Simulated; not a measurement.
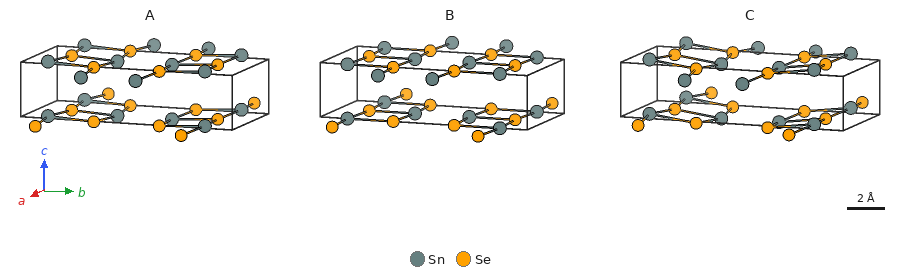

3 geometries from one relaxation of solid SnSe (set up in Pmmn), in shuffled order. The picture is a ball-and-stick view of the cell of the calculation, seen slightly off an axis.

Level of theory: DFT r2SCAN, scalar-relativistic, plane waves, PAW. (plane-wave cutoff 500 eV; k-point mesh 6 × 4 × 12; occupations gaussian; smearing width 0.1 eV; no spin polarisation; cell and atoms relaxed; force threshold 0.005 eV/Å; at most 80 steps)

Put them in the order of the run, from the start to the converged end.

C, A, B. They are steps 0, 1, 6, at +34.8 meV per atom, +7.7 meV per atom relative to the last. The largest moves relative to the cell, 0.26 Å, are those of Sn atoms. Largest moves by element: Sn 0.26 Å, Se 0.19 Å. The drawn cell changes as follows: a 5.744 → 5.803 Å (+1.0 %), b 13.133 → 12.209 Å (−7.0 %), c 3.046 → 3.043 Å (−0.1 %); the volume changes by −6.2 %. Some distances before and after: Se–Sn 2.774 → 2.701 Å. Among the angles between lasting bonds that change: Se–Sn–Se 162.5° → 172.3°, Sn–Se–Sn 162.5° → 172.3°, Sn–Se–Sn 98.4° → 93.8°. The space group (tolerance 0.01 Å) goes from Pmmn (No. 59) to Cmmm (No. 65). After 5 accepted moves (6 points after the start) the energy has fallen by 34.8 meV per atom. Largest force component: 0.17 eV/Å at the start, 0.0023 eV/Å at the end. The pressure goes from −1.34 to 0.00 GPa. The SCF was repeated once at an unchanged geometry on a basis and grid sized afresh for the cell, which shifted the energy by less than 0.05 meV per atom at most. Cost: 7.9 min on 2 threads of Intel(R) Xeon(R) Platinum 8488C (Sapphire Rapids) (shared host), peak memory 1.8 GiB.

Limits of the set-up: without a dispersion correction the spacing of layers or molecules that only dispersion holds together is unreliable.
